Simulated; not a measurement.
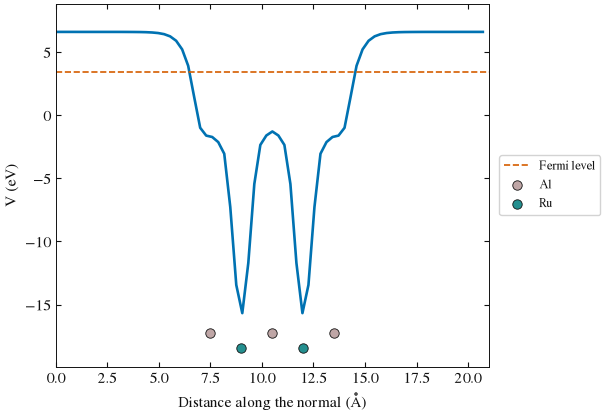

Plane-averaged electrostatic potential energy of an electron across the slab; circles at the bottom mark the heights of the atoms.

System: a (100) slab cut from AlRu (Pm-3m), of composition Al3Ru2 (not the bulk's), ended by Al planes, 5 atoms in the cell, repeats removed: 1; a = 3.00 Å, b = 3.00 Å, c = 21.01 Å, α = 90.00°, β = 90.00°, γ = 90.00°.

Method: DFT PBE, scalar-relativistic, plane waves, PAW, no spin polarisation, 12×12×1 k mesh, Gaussian smearing of 0.1 eV.

What is the work function?

Answer. The work function is 3.16 eV, the same on both faces. The two vacuum levels agree, so the slab has no net dipole along its normal.

How thick are slab and vacuum?

Answer. The outermost atoms are 6.0 Å apart, which leaves 15.0 Å of vacuum in a cell 21.0 Å high.

The atoms aren't at rest in this cell (largest force 1.6 eV/Å), so the relaxed material can differ.

Cost: the PBE single point behind this (5 atoms in its input) took 18 s (wall time) on one thread of virtual AMD Turin (Zen 5), with a peak memory of 0.48 GiB. The host was shared, and the program was a development build.
